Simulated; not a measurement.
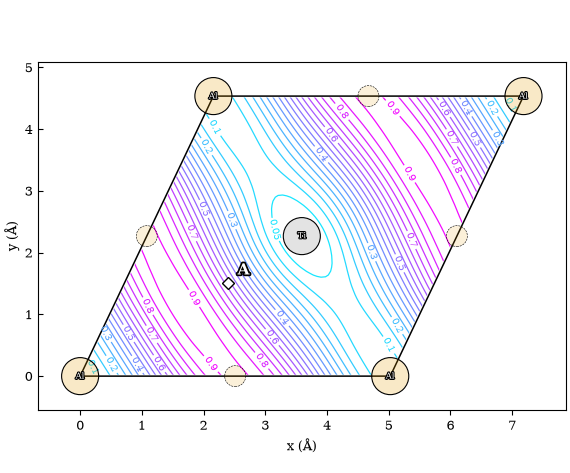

H on a TiAl₃(110) slab cut from the I4/mmm phase, its upper half relaxed before the scan (8 atoms of substrate and one adsorbate in a 1 × 1 cell). H is moved over the surface cell at a fixed height above a rigid substrate; the origin of the map has the adsorbate above Al8; the height is held at 2.20 Å. Places are given modulo a cell vector. The map is drawn in real space over the plane of the surface. The scan uses a 6 × 6 grid; 13 points were computed and 23 follow by symmetry. Energies: eV, counted from the lowest grid point. The runs have no spin polarisation, so an open-shell adsorbate far from the surface lies too high. With one adsorbate in each 1 × 1 cell, its nearest image is 5.0 Å away, so neighbouring adsorbates interact. At a fixed height the lowest place need not be the adsorption site. The calculation used DFT PBE+D3(BJ), scalar-relativistic, plane waves, PAW. Settings: cutoff 420 eV, k-mesh 6×6×1, gaussian smearing 0.1 eV, no spin polarisation.

Drawn: contour lines labelled in eV, labelled circles for the atoms of the top layer and small ones for the second layer, the outline of one cell of the plane, the point A. Between grid points the surface is interpolated.

> Which way does the force act at A, and how strong is it?

A, at (2/6, 2/6) of the cell vectors, is not a stationary point. The computed force is 0.62 eV/Å in the plane, pointing up and right in the picture (components 0.53 and 0.33 eV/Å).

PAW datasets: the set soft_1.

The run behind this (9 atoms in its input) took 6.6 min on one thread of Arm Neoverse V2. The command was `dft run input.yaml --threads 1 --pin off --max-ram 3072MiB --backend cpu --events-out ev --progress --plain --runs-dir out`. The host was shared, so the time is rough. The program was a development build.
